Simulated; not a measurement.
Au: several calculations on one system

## 1. Relaxation

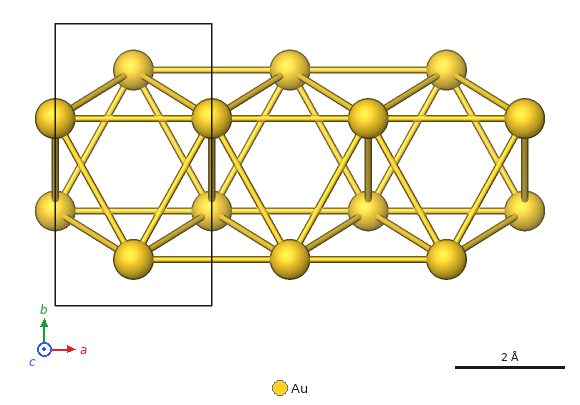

A crystal of Au (set up in Cmcm), before the relaxation. Style: ball-and-stick. Shown: the conventional cell (2 times the calculation's cell), repeated 3 × 1 × 1 with one cell outlined, along the c axis. Lengths and directions refer to the drawn axes.

Case: volume × 1.06, shape and atoms relaxed.

The calculation used an electronic-structure code, DFT r2SCAN, scalar-relativistic, plane waves, PAW.

The input:
```yaml
crystal:
  lattice:
    - [1.4455577691, -2.6019662568, 0.0]
    - [1.4455577691, 2.6019662568, 0.0]
    - [0.0, 0.0, 4.9573514421]
  atoms:
    - { symbol: Au, position: [0.6638258034, 0.3361741966, 0.25] }
    - { symbol: Au, position: [0.3361741966, 0.6638258034, 0.75] }
basis:
  ecutwfc: 500
kpoints:
  mp_grid: { grid: [16, 16, 10] }
hamiltonian:
  xc: r2scan
scf:
  occupations: { method: gaussian, width: 0.1 }
output:
  forces: true
  stress: true
  eigenvalues: true
relax:
  adjacent_minimum: "off"
  f_tol: 0.01
  max_steps: 30
  cell: { stress_tol: 0.1, fix: [volume] }
```

Run as
```bash
dft run input.yaml --threads 1 --pin off --max-ram 2560MiB --backend cpu --events-out ev --progress --plain --runs-dir out
```

Question: Where does the relaxation end?

Answer: The atoms keep their places relative to the cell (all moves are under 0.005 Å). The drawn cell changes at constant volume: a 2.891 → 2.876 Å (−0.5 %), b 5.204 → 5.211 Å (+0.1 %), c 4.957 → 4.976 Å (+0.4 %). Near-neighbour distances that change, for instance: Au1–Au1 2.891 → 2.876 Å, Au1–Au2 3.009 → 3.021 Å. The space group stays Cmcm (No. 63). After 2 accepted moves (3 points after the start) the energy has fallen by 0.1 meV per atom. Largest force component: 0.001 eV/Å at the start, 0.00015 eV/Å at the end. The pressure goes from −7.42 to −7.36 GPa. At 1 point the geometry stayed and the basis and grid were re-selected for the new cell (energy shift of less than 0.05 meV per atom at most each time). Cost: 110 s on 1 thread of Intel(R) Xeon(R) Platinum 8488C (Sapphire Rapids) (shared host), peak memory 0.77 GiB.

Step by step:

```csv
step,"E − E(0), meV/atom","largest force component, eV/Å","pressure, GPa",note
0,0.00,0.0010,-7.42,
1,-0.07,0.0012,-7.40,
2,-0.09,0.0001,-7.36,
3,-0.09,0.0001,-7.36,"same geometry, new basis"
```

## 2. Relaxation

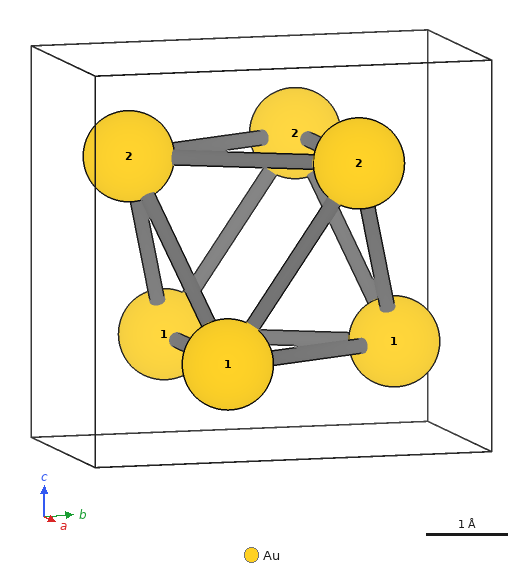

This is the input geometry for a relaxation of solid Au (set up in Cmcm). A ball-and-stick model of the conventional cell (2 times the calculation's cell), seen slightly off an axis. Lengths and directions refer to the drawn axes.

These are results of DFT r2SCAN, scalar-relativistic, plane waves, PAW, not measurements.

Input file:
```yaml
crystal:
  lattice:
    - [1.411309965, -2.555933025, 0.0]
    - [1.411309965, 2.555933025, 0.0]
    - [0.0, 0.0, 4.89316961]
  atoms:
    - { symbol: Au, position: [0.66532797, 0.33467203, 0.25] }
    - { symbol: Au, position: [0.33467203, 0.66532797, 0.75] }
basis:
  ecutwfc: 500
kpoints:
  mp_grid: { grid: [16, 16, 10] }
hamiltonian:
  xc: r2scan
scf:
  occupations: { method: gaussian, width: 0.1 }
output:
  forces: true
  stress: true
  eigenvalues: true
relax:
  adjacent_minimum: "off"
  f_tol: 0.005
  max_steps: 80
  cell: { stress_tol: 0.05 }
```

Run as
```bash
dft run input.yaml --threads 1 --pin off --max-ram 2560MiB --backend cpu --events-out ev --progress --plain --runs-dir out
```

**Where does the relaxation end?**

The largest moves relative to the cell, 0.006 Å, are those of Au1 and Au2. Au1 goes along +b. The drawn cell changes as follows: a 2.823 → 2.840 Å (+0.6 %), b 5.112 → 5.101 Å (−0.2 %), c 4.893 → 4.857 Å (−0.7 %); the volume changes by −0.3 %. Some distances before and after: Au1–Au2 2.974 → 2.950 Å, Au1–Au1 2.823 → 2.840 Å, Au1–Au2 (another image) 2.954 → 2.946 Å. The space group stays Cmcm (No. 63). After 2 accepted moves (3 points after the start) the energy has fallen by 0.7 meV per atom. The largest force component goes from 0.01 to 0.0043 eV/Å. Pressure: −0.37 GPa at the start and 0.00 GPa at the end. The SCF was repeated once at an unchanged geometry on a basis and grid sized afresh for the cell, which shifted the energy by less than 0.05 meV per atom at most. The run took 110 s on 1 thread of Intel(R) Xeon(R) Platinum 8488C (Sapphire Rapids), with other jobs on the host, peak memory 0.74 GiB.

Step by step:

```csv
step,"E − E(0), meV/atom","largest force component, eV/Å","pressure, GPa","volume, Å³/atom",note
0,0.00,0.0101,-0.37,17.651,
1,-0.44,0.0049,0.97,17.479,
2,-0.72,0.0043,0.00,17.591,
3,-0.69,0.0043,0.00,17.591,"same geometry, new basis"
```

## 3. A change

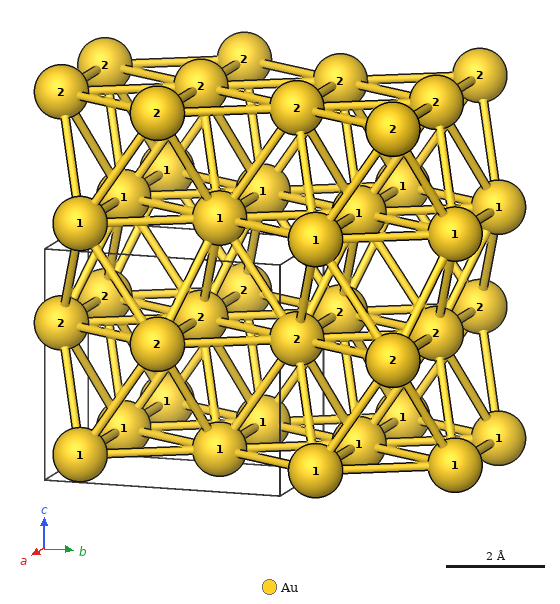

This is a crystal of Au (set up in Cmcm). The picture is a ball-and-stick view of the conventional cell (2 times the calculation's cell), repeated 2 × 2 × 2 with one cell outlined, seen slightly off an axis. Lengths and directions refer to the drawn axes.

The calculation used an electronic-structure code, DFT r2SCAN, scalar-relativistic, plane waves, PAW. Settings: plane-wave cutoff 500 eV; k-point mesh 16 × 16 × 10; occupations gaussian; smearing width 0.1 eV; no spin polarisation.

Now this is done to it. The volume is changed by −12.0 %. The cell's shape and the atoms are relaxed at that volume.

**What does the calculation give for the changed structure?**

It costs 159 meV per atom. Pressure: 0.0 GPa before, 27.9 GPa after. The volume changes by −12.0 %, with a 2.840 → 2.745 Å (−3.3 %), b 5.101 → 4.870 Å (−4.5 %), c 4.857 → 4.631 Å (−4.6 %). The largest moves relative to the cell, 0.004 Å, are those of Au1 and Au2. Au1 goes along +b. Near-neighbour distances before and after: Au–Au 2.948 → 2.809 to 2.821 Å, Au–Au 2.919 → 2.795 Å, Au–Au 2.840 → 2.745 Å. The space group stays Cmcm (No. 63).

The changed structure in the same view:

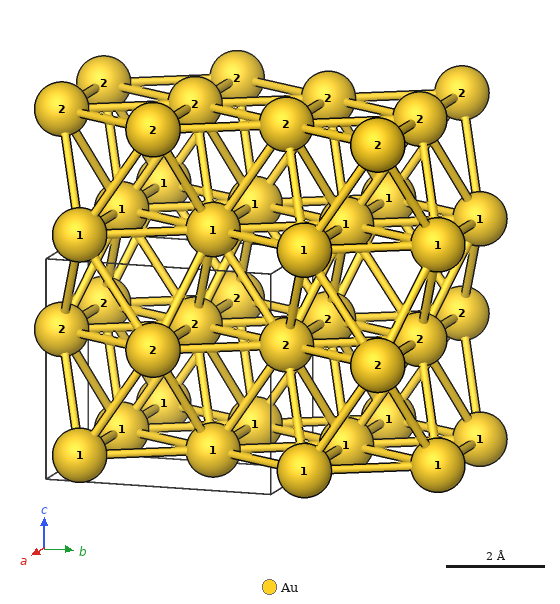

## 4. Scan

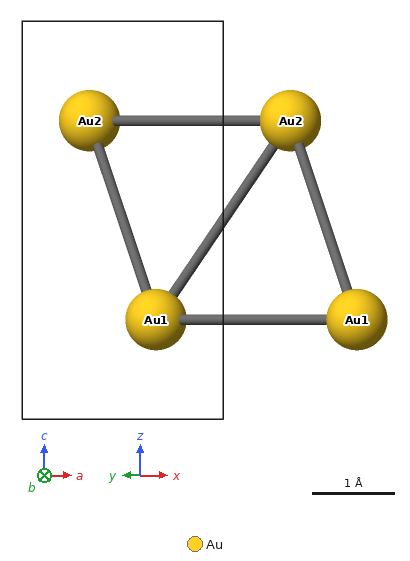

Solid Au (Cmcm): the ratio of the cell's length along z to its lengths across, counted as 1 for the reference, is changed at fixed volume (a c/a path), with the atoms kept at their fractional coordinates. x, y and z are the Cartesian axes of the input. The picture shows the reference cell. Style: ball-and-stick. Shown: the cell of the calculation, repeated 2 × 3 × 1 with one cell outlined, along the b axis.

Method: DFT r2SCAN, scalar-relativistic, plane waves, PAW. (plane-wave cutoff 500 eV; k-point mesh 22 × 22 × 12; occupations gaussian; smearing width 0.15 eV; no spin polarisation). Energies (free energies at the smearing named) are counted from the cell as listed in its source, which wasn't relaxed.

The input:
```yaml
crystal:
  lattice:
    - [1.411309965, -2.555933025, 0.0]
    - [1.411309965, 2.555933025, 0.0]
    - [0.0, 0.0, 4.89316961]
  atoms:
    - { symbol: Au, position: [0.66532797, 0.33467203, 0.25] }
    - { symbol: Au, position: [0.33467203, 0.66532797, 0.75] }
basis:
  ecutwfc: 500
kpoints:
  mp_grid: { grid: [22, 22, 12] }
hamiltonian:
  xc: r2scan
scf:
  occupations: { method: gaussian, width: 0.15 }
output:
  forces: true
  stress: true
  eigenvalues: true
```

Launched with:
```bash
dft run input.yaml --threads 1 --pin off --max-ram 2560MiB --backend cpu --events-out ev --progress --plain --runs-dir out
```

> Predict the energy profile (the relative ratio: 0.80, 0.85, 0.92, 0.96, 1.00, 1.05, 1.10, 1.20).

| axial ratio over its reference value | energy change (meV/atom) |
| --- | --- |
| 0.80 | 101.5 |
| 0.85 | 54.4 |
| 0.92 | 13.7 |
| 0.96 | 2.3 |
| 1.00 | 0.0 |
| 1.05 | 10.7 |
| 1.10 | 34.0 |
| 1.20 | 123.5 |

The lowest computed point lies at the relative ratio 1.00 (0.0 meV/atom). The end points stand at 101.5 meV/atom (0.80) and 123.5 meV/atom (1.20). The distortion keeps the space group Cmcm. At the relative ratio 0.80 the cell of the drawing goes a 2.920 → 3.145 Å, b 2.920 → 3.145 Å, c 4.893 → 4.217 Å.

As a plot:

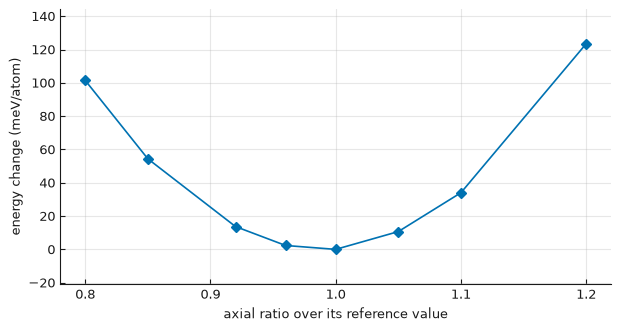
